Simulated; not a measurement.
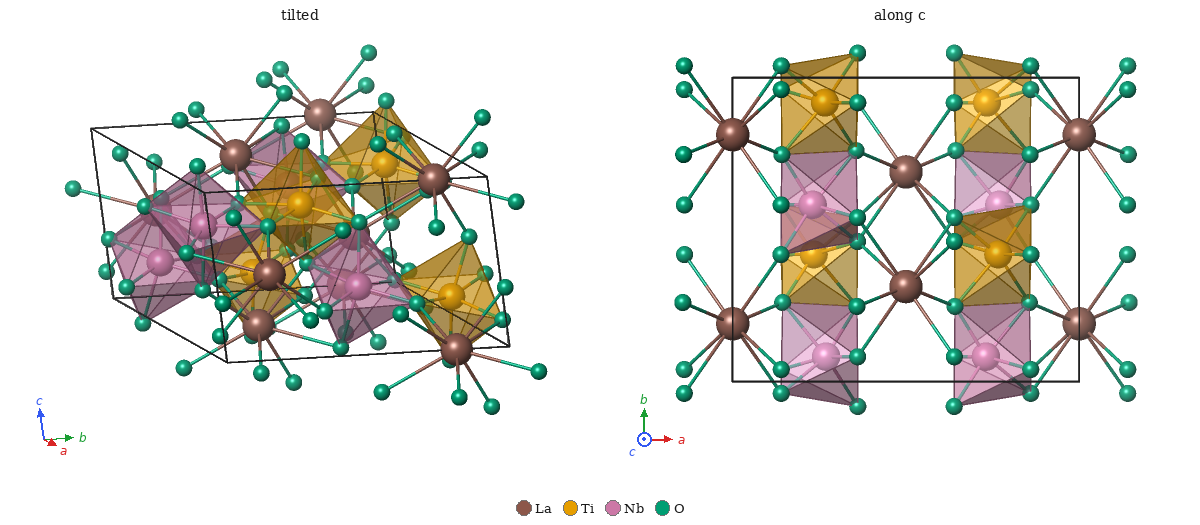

A polyhedral rendering, viewed slightly off an axis and along the c axis. The lines enclose the conventional unit cell; boundary atoms appear with their images. A few atoms beyond the faces are included.

Connected in the drawing: La–O up to 3.09 Å, Nb–O up to 2.55 Å, O–Ti up to 2.51 Å (cut-off distances).

The composition is LaTiNbO$_{6}$.

### Give the coordination environment of La.

Eight O. Some metal-metal contacts may not be counted.

### What lies around Nb?

Each Nb has six O in a distorted octahedral arrangement. Some metal-metal contacts may not be counted.

### Does the bonding give isolated units, chains, sheets or a framework?

The bonds build a three-dimensional framework.

### What are the polyhedra, and do they share corners, edges or faces?

The polyhedra are NbO6 octahedra and TiO6 octahedra; they share edges.

Provenance: a structure listed in the Materials Project. Earlier steps of the study may have refined or changed the cell and positions. The program was used for an electronic-structure calculation on it.

The run behind this (18 atoms in its input) took 83 s on one thread of Arm Neoverse V2. Command: `dft run input.yaml --threads 1 --pin off --max-ram 2560MiB --backend cpu --events-out ev --progress --plain --runs-dir out`. The host was shared with other jobs. The program was a development build.
